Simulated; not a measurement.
System: BaTaS$_{3}$.

Space group P6_3/mmc; not relaxed (largest force 0.6 eV/Å); the calculation finds a residual pressure of about 3 GPa at this fixed cell. Spin-orbit coupling, left out here, splits and shifts the levels of such heavy elements, by tenths of an eV up to several eV.

```
Ba Ta S
1.0
     6.84600    0.00000    0.00000
    -3.42300    5.92881    0.00000
     0.00000    0.00000    5.74400
Ba Ta S
2 2 6
Direct
  0.33333 0.66667 0.75000
  0.66667 0.33333 0.25000
  0.00000 0.00000 0.00000
  0.00000 0.00000 0.50000
  0.16860 0.33720 0.25000
  0.83140 0.16860 0.75000
  0.66280 0.83140 0.25000
  0.83140 0.66280 0.75000
  0.16860 0.83140 0.25000
  0.33720 0.16860 0.75000
```

The calculation used DFT PBE, scalar-relativistic, plane waves, PAW.

What makes up the frontier states of this crystal?

Answer. The calculation finds no gap at the Fermi level (semilocal functionals can close small gaps). The states at the Fermi level: Ta 5d (70 %) and S 3p (25 %) by Löwdin projection on a minimal orbital set; in space S about 50 %, Ta about 40 % and Ba about 10 %. The two measures disagree here: the projection uses a minimal set of atomic orbitals, while the spatial cells share out diffuse density by volume.

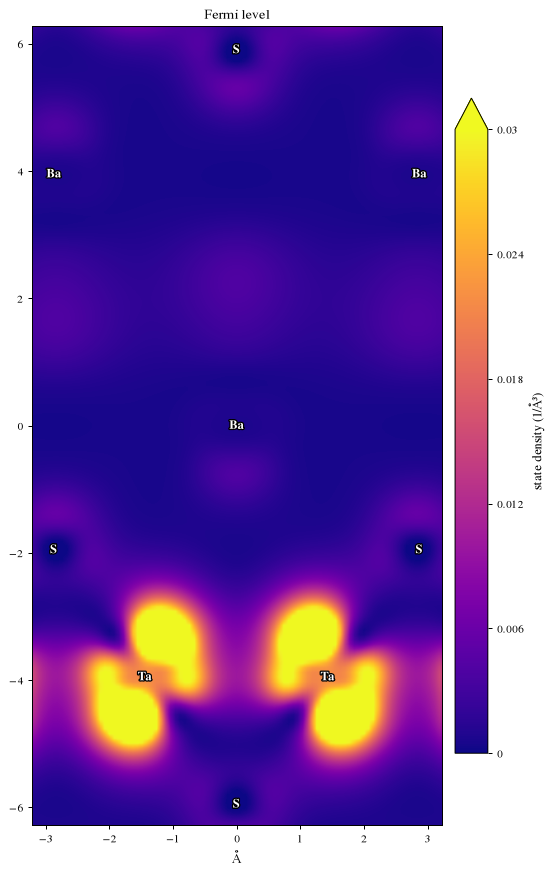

Computed densities of these states (window −0.25 to +0.25 eV about the Fermi level) on the (110) plane of the conventional cell.

The plotted fields are those of the smooth pseudo-waves, so they aren't physical inside the PAW spheres.

Of two timed runs behind this (inputs of 10 atoms), the shorter took 26 s of wall time and the longer 91 s, on 2 threads of Arm Neoverse N1. Launch command: `dft run input.yaml --threads 2 --pin off --max-ram 4096MiB --backend cpu --events-out ev --progress --plain --runs-dir out`. The hosts were shared with other jobs. The program was a development build.
